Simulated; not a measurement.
Geometry relaxation, with input and output: SiO$_{2}$ (part 2 of 2)

SiO$_{2}$ (P4₂/mnm, 6 atoms in the cell); DFT PBE, scalar-relativistic, plane waves, PAW, no spin polarisation; cutoff 420 eV, 6×6×8 k-mesh, Gaussian smearing of 0.02 eV. The structure derives from a Materials Project entry.

Geometry of the input (Å; fractional positions):
```
4.2332  0.0000  0.0000
0.0000  4.2332  0.0000
0.0000  0.0000  2.6935
Si 0.5000  0.5000  0.5000
Si 0.0000  0.0000  0.0000
O  0.6932  0.6932  0.0000
O  0.1932  0.8068  0.5000
O  0.3068  0.3068  0.0000
O  0.8068  0.1932  0.5000
```

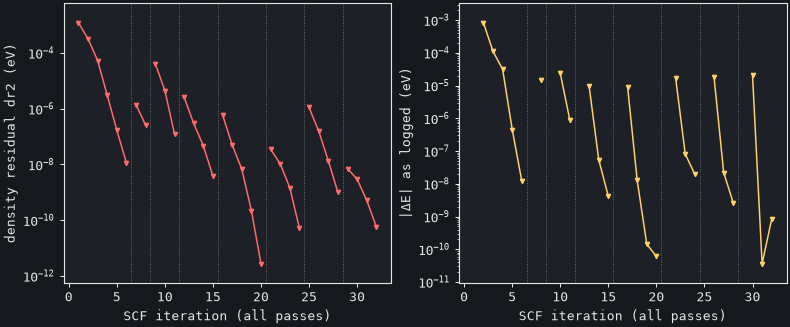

Convergence of the self-consistent field: density residual dr2 and size of the energy change against the SCF iteration. The dotted lines part the SCF passes of the relaxation: geometry steps, rejected trials and re-solves on a re-selected basis. The 8 passes take 2 to 6 iterations each, 32 in all.

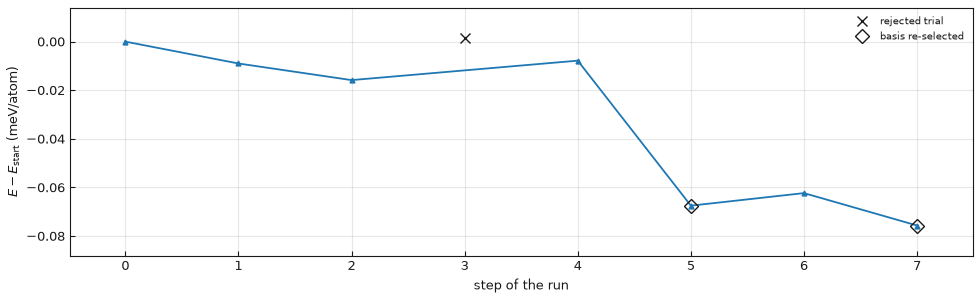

Progress of the relaxation, step by step (the first geometry is step 0 here and step 1 in the log). The atoms keep their places relative to the cell (all moves are under 0.005 Å). The space group stays P4_2/mnm (No. 136). Over 5 geometry steps the energy falls by 0.1 meV per atom. Largest force component: 0.0082 eV/Å at the start, 0.00014 eV/Å at the end. Pressure: −0.09 GPa at the start and 0.00 GPa at the end. The line search rejected the trial step at point 3 (counted from 0) and went back. The energy change given includes the shifts at the re-selections in mid-walk, which come without any move. A last SCF at the same geometry on a re-selected plane-wave basis shifts the energy by next to nothing (0.0 meV per atom). (Atoms are counted from 1 in the order of the input.)

```
basis re-selected at this cell: Δ(F+E_penalty+E_count) = -8.023e-5 eV, ΔP = +0.001 GPa vs the last step (what re-selecting the basis moved, of the pressure what is left beyond the Pulay correction that the steps carried, after the strain that the cell walked since its last selection, with what the two solves' SCF thresholds leave and, on support functions, any second-order correction that the steps lacked; it is no measure of the basis error at this ecutwfc). This SCF's stress stands 3.72e-3 GPa from its target on what of the cell is left free (relax.cell.stress_tol is 5.00e-2 GPa) and its largest allowed force component is 1.38e-4 eV/Å (relax.f_tol is 5.00e-3 eV/Å): within both
SCF converged after 4 iterations
Free energy (F): -3547.018979 eV
Harris-Foulkes:  -3547.018979 eV  (|F-HF|=2.09e-11)
Internal energy: -3547.018979 eV  (E = F + TS)
E sigma→0 (E₀):  -3547.018979 eV
Fermi energy:    12.516915 eV
--- Per-component energies (eV) ---
  E_band       = 52.991807
  E_kinetic    = 810.599950
  E_local      = -1244.800186  (includes V_loc(G=0)·N_el)
  E_nonlocal   = 235.671784
  E_hartree    = 440.947343
  E_xc         = -411.041340
  E_vxc        = -478.422943  (∫ρ·V_xc dr)
  E_paw        = -1661.190330  (= ΣΔE_a)
  E_vpaw       = -151.962022  (= ΣTr[D̂ρ^β])
  E_aug_tail   = 0.010307  (compensation charges beyond the density's cutoff)
  E_ewald      = -1717.216508
  E_smearing   = -0.000000  (= −TS)
  E_closure    = 0.000000  (closes the sum)
  Σ components = -3547.018979   (vs F -3547.018979, Δ=0.00e0)
--- Forces (eV/Å), atoms counted from 1 ---
  atom   1  Si    -0.00000000    -0.00000000     0.00000000
  atom   2  Si     0.00000000    -0.00000000     0.00000000
  atom   3  O      0.00013821     0.00013821    -0.00000000
  atom   4  O      0.00013821    -0.00013821    -0.00000000
  atom   5  O     -0.00013821    -0.00013821     0.00000000
  atom   6  O     -0.00013821     0.00013821     0.00000000
  max |Σ_I F_I| component: 3.47e-18 eV/Å
--- Stress (GPa, compression-positive) ---
        0.003720      -0.000000       0.000000
       -0.000000       0.003720      -0.000000
        0.000000      -0.000000      -0.003226
  P = ⅓ Tr σ = 0.0014 GPa (0.014 kbar)
--- Band table (eV; the first three rows and the last of 50) ---
  k-point 0: bands = ["-12.1951", "-8.7414", "-8.7414", "-8.5789", "-0.5998", "3.7823", "3.7823", "4.0761", "4.8026", "5.0516", "6.9863", "6.9863", "7.5036", "9.1476", "9.1476", "9.9969", "15.0369", "16.6239", "18.3163", "18.3163", "21.0994", "21.5304"]
  k-point 1: bands = ["-11.9945", "-8.6405", "-8.6405", "-8.5529", "-0.5248", "3.9536", "3.9536", "4.2520", "4.2965", "4.7657", "6.3133", "6.3133", "6.7705", "9.0055", "9.0055", "9.8251", "15.7843", "17.6619", "19.1783", "19.1783", "20.2902", "22.4263"]
  k-point 2: bands = ["-11.4202", "-8.5767", "-8.3815", "-8.3815", "-0.3633", "3.4134", "3.6583", "4.4293", "4.4293", "4.9368", "4.9480", "4.9480", "5.6368", "8.5537", "8.5537", "9.2735", "16.9961", "19.5242", "20.0218", "20.9714", "20.9714", "23.5050"]
  k-point 49: bands = ["-9.3234", "-9.3234", "-8.1737", "-8.1737", "-0.4892", "-0.4892", "2.1299", "2.1299", "5.5366", "5.5366", "5.6771", "5.6771", "8.2698", "8.2698", "8.5299", "8.5299", "16.8325", "16.8325", "20.6991", "20.6991", "21.6063", "21.6063"]
--- Relaxed structure (6 steps of the walk, 5 accepted, 2 SCFs on fresh bases) ---
  F+E_penalty+E_count = -3547.01897936 eV   max|allowed force component| = 1.382e-4 eV/Å   (the final SCF, on the basis selected at the relaxed cell)
  cell:  # Å, volume = 48.2798 Å³
    - [4.236116534274595, -4.1766079169511305e-35, -1.0916035002985503e-33]
    - [-4.1766079169511305e-35, 4.236116534274595, -4.198474974107943e-34]
    - [-5.9661708605967835e-34, -2.671419768590593e-34, 2.6904781063422334]
  atoms:
    - { symbol: Si, position: [0.5, 0.5, 0.5] }
    - { symbol: Si, position: [1.2339147908816122e-20, 8.003771616529354e-22, -2.7291181826277573e-36] }
    - { symbol: O, position: [0.6930152166792631, 0.6930152166792631, 4.335632520210685e-35] }
    - { symbol: O, position: [0.19301521667926314, 0.8069847833207368, 0.5] }
    - { symbol: O, position: [0.3069847833207368, 0.3069847833207368, -3.708455844448007e-35] }
    - { symbol: O, position: [0.8069847833207368, 0.19301521667926314, 0.5] }
```

Trajectory as extended XYZ (Å, eV, eV/Å), 8 frames, from step=1 to step=8:
```
6
Lattice="4.2332 0.0000 0.0000 0.0000 4.2332 0.0000 0.0000 0.0000 2.6935" Properties=species:S:1:pos:R:3:forces:R:3 step=1 energy=-3547.01852 pressure_GPa=-0.09
Si    2.1166    2.1166    1.3467    0.0000   0.0000   0.0000
Si    0.0000    0.0000    0.0000    0.0000   0.0000   0.0000
O     2.9343    2.9343    0.0000   -0.0082  -0.0082   0.0000
O     0.8177    3.4155    1.3467   -0.0082   0.0082   0.0000
O     1.2989    1.2989    0.0000    0.0082   0.0082   0.0000
O     3.4155    0.8177    1.3467    0.0082  -0.0082   0.0000
6
Lattice="4.2339 0.0000 0.0000 0.0000 4.2339 0.0000 0.0000 0.0000 2.6925" Properties=species:S:1:pos:R:3:forces:R:3 step=2 energy=-3547.01858 pressure_GPa=-0.06
Si    2.1169    2.1169    1.3463    0.0000   0.0000   0.0000
Si    0.0000    0.0000    0.0000    0.0000   0.0000   0.0000
O     2.9348    2.9348    0.0000   -0.0123  -0.0123   0.0000
O     0.8179    3.4160    1.3463   -0.0123   0.0123   0.0000
O     1.2991    1.2991    0.0000    0.0123   0.0123   0.0000
O     3.4160    0.8179    1.3463    0.0123  -0.0123   0.0000
6
Lattice="4.2353 0.0000 0.0000 0.0000 4.2353 0.0000 0.0000 0.0000 2.6908" Properties=species:S:1:pos:R:3:forces:R:3 step=3 energy=-3547.01862 pressure_GPa=0.05
Si    2.1177    2.1177    1.3454    0.0000   0.0000   0.0000
Si    0.0000    0.0000    0.0000    0.0000   0.0000   0.0000
O     2.9352    2.9352    0.0000    0.0010   0.0010   0.0000
O     0.8175    3.4178    1.3454    0.0010  -0.0010   0.0000
O     1.3001    1.3001    0.0000   -0.0010  -0.0010   0.0000
O     3.4178    0.8175    1.3454   -0.0010   0.0010   0.0000
6
Lattice="4.2359 0.0000 0.0000 0.0000 4.2359 0.0000 0.0000 0.0000 2.6910" Properties=species:S:1:pos:R:3:forces:R:3 step=4 energy=-3547.01852 pressure_GPa=-0.05 accepted=F
Si    2.1179    2.1179    1.3455    0.0000   0.0000   0.0000
Si    0.0000    0.0000    0.0000    0.0000   0.0000   0.0000
O     2.9356    2.9356    0.0000   -0.0007  -0.0007   0.0000
O     0.8176    3.4183    1.3455   -0.0007   0.0007   0.0000
O     1.3003    1.3003    0.0000    0.0007   0.0007   0.0000
O     3.4183    0.8176    1.3455    0.0007  -0.0007   0.0000
6
Lattice="4.2356 0.0000 0.0000 0.0000 4.2356 0.0000 0.0000 0.0000 2.6909" Properties=species:S:1:pos:R:3:forces:R:3 step=5 energy=-3547.01857 pressure_GPa=0.00
Si    2.1178    2.1178    1.3455    0.0000   0.0000   0.0000
Si    0.0000    0.0000    0.0000    0.0000   0.0000   0.0000
O     2.9354    2.9354    0.0000    0.0000   0.0000   0.0000
O     0.8176    3.4180    1.3455    0.0000   0.0000   0.0000
O     1.3002    1.3002    0.0000    0.0000   0.0000   0.0000
O     3.4180    0.8176    1.3455    0.0000   0.0000   0.0000
6
Lattice="4.2356 0.0000 0.0000 0.0000 4.2356 0.0000 0.0000 0.0000 2.6909" Properties=species:S:1:pos:R:3:forces:R:3 step=6 energy=-3547.01893 pressure_GPa=0.01
Si    2.1178    2.1178    1.3455    0.0000   0.0000   0.0000
Si    0.0000    0.0000    0.0000    0.0000   0.0000   0.0000
O     2.9354    2.9354    0.0000    0.0000   0.0000   0.0000
O     0.8176    3.4180    1.3455    0.0000   0.0000   0.0000
O     1.3002    1.3002    0.0000    0.0000   0.0000   0.0000
O     3.4180    0.8176    1.3455    0.0000   0.0000   0.0000
6
Lattice="4.2361 0.0000 0.0000 0.0000 4.2361 0.0000 0.0000 0.0000 2.6905" Properties=species:S:1:pos:R:3:forces:R:3 step=7 energy=-3547.01890 pressure_GPa=0.00
Si    2.1181    2.1181    1.3452    0.0000   0.0000   0.0000
Si    0.0000    0.0000    0.0000    0.0000   0.0000   0.0000
O     2.9357    2.9357    0.0000    0.0001   0.0001   0.0000
O     0.8176    3.4185    1.3452    0.0001  -0.0001   0.0000
O     1.3004    1.3004    0.0000   -0.0001  -0.0001   0.0000
O     3.4185    0.8176    1.3452   -0.0001   0.0001   0.0000
6
Lattice="4.2361 0.0000 0.0000 0.0000 4.2361 0.0000 0.0000 0.0000 2.6905" Properties=species:S:1:pos:R:3:forces:R:3 step=8 energy=-3547.01898 pressure_GPa=0.00
Si    2.1181    2.1181    1.3452    0.0000   0.0000   0.0000
Si    0.0000    0.0000    0.0000    0.0000   0.0000   0.0000
O     2.9357    2.9357    0.0000    0.0001   0.0001   0.0000
O     0.8176    3.4185    1.3452    0.0001  -0.0001   0.0000
O     1.3004    1.3004    0.0000   -0.0001  -0.0001   0.0000
O     3.4185    0.8176    1.3452   -0.0001   0.0001   0.0000
```

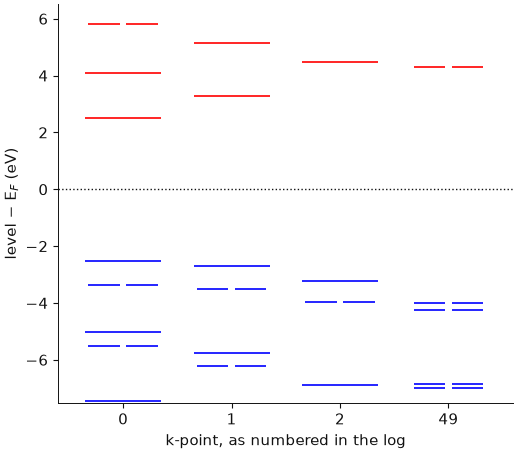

Kohn–Sham levels near the Fermi level (dotted) at the few k-points that the log prints; levels within 0.02 eV of each other stand side by side. Among these points the highest filled and lowest empty levels are 5.04 eV apart, which is the gap on the mesh.

Cost: a run of the PBE cell relaxation behind this (6 atoms in its input) took 57 s on one thread of AMD EPYC 7571, with a peak memory of 0.39 GiB. Launch command: `dft run input.yaml --threads 1 --pin off --max-ram 2560MiB --backend cpu --events-out ev --progress --plain --runs-dir out`. The host was shared, so the time is rough. The program was a development build.
